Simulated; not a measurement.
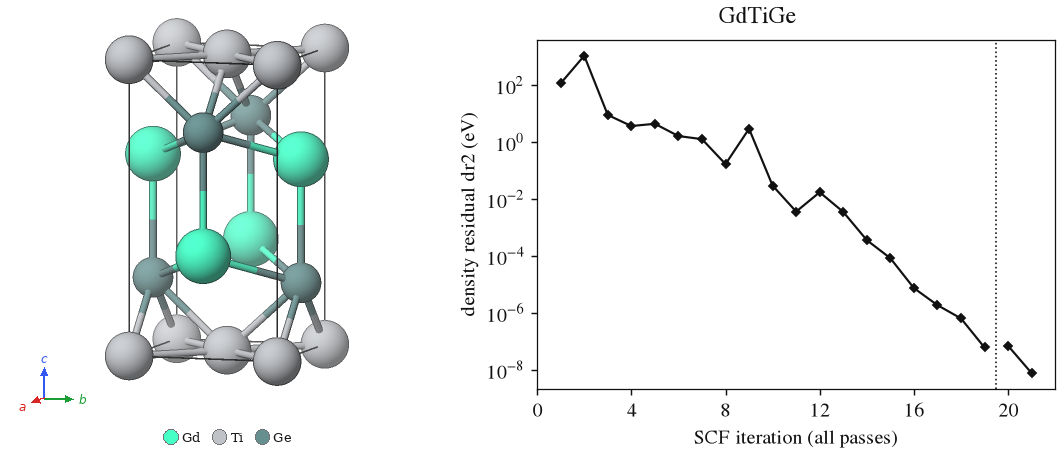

Beside the plot: the structure in its conventional cell.

The plot shows the SCF iterations of a calculation: density residual dr2. The dotted line parts a first SCF on fewer bands from the closing SCF on all bands, which starts from the first one's density.

GdTiGe (6 atoms in the cell), run with an electronic-structure code.

```
crystal:
  lattice:
    - [4.0700018006, 0.0, 0.0]
    - [0.0, 4.0700018006, 0.0]
    - [0.0, 0.0, 7.808111614]
  atoms:
    - { symbol: Gd, position: [0.5, 0.0, 0.6537188907], spin: 7.0, spin_axis: [0, 0, 1] }
    - { symbol: Gd, position: [0.0, 0.5, 0.3462811093], spin: 7.0, spin_axis: [0, 0, 1] }
    - { symbol: Ti, position: [0.0, 0.0, 0.0] }
    - { symbol: Ti, position: [0.5, 0.5, 0.0] }
    - { symbol: Ge, position: [0.5, 0.0, 0.2366663676] }
    - { symbol: Ge, position: [0.0, 0.5, 0.7633336324] }
basis:
  ecutwfc: 420
  ecutrho_ratio: 4
kpoints:
  mp_grid: { grid: [8, 8, 4] }
hamiltonian:
  xc: pbe
  pseudopotentials: { kind: paw_fr }
scf:
  occupations: { method: gaussian, width: 0.05 }
  algorithm: density_mixing
output:
  forces: true
  stress: true
magnetization:
  noncollinear: true
  spin_orbit: true
```

Command:
```bash
dft run input.yaml --threads 4 --pin off --max-ram 8192MiB --backend cpu --events-out ev --progress --plain --runs-dir out
```

Question: How did this run end?

Answer: It did not finish: the time limit cut it off after 21 iterations in all. There are 2 passes, of 19 and 2 iterations. The program keeps the magnetisation out of the quasi-Newton mixer until iteration 7 and then restarts the mixer with it.

The run behind this (6 atoms in its input) was stopped at its time limit after 3.3 min of wall time on 4 threads of Intel Xeon Platinum 8259CL (Skylake/Cascade Lake), with a peak memory of 2.3 GiB. The host was shared with other jobs. The program was a development build.
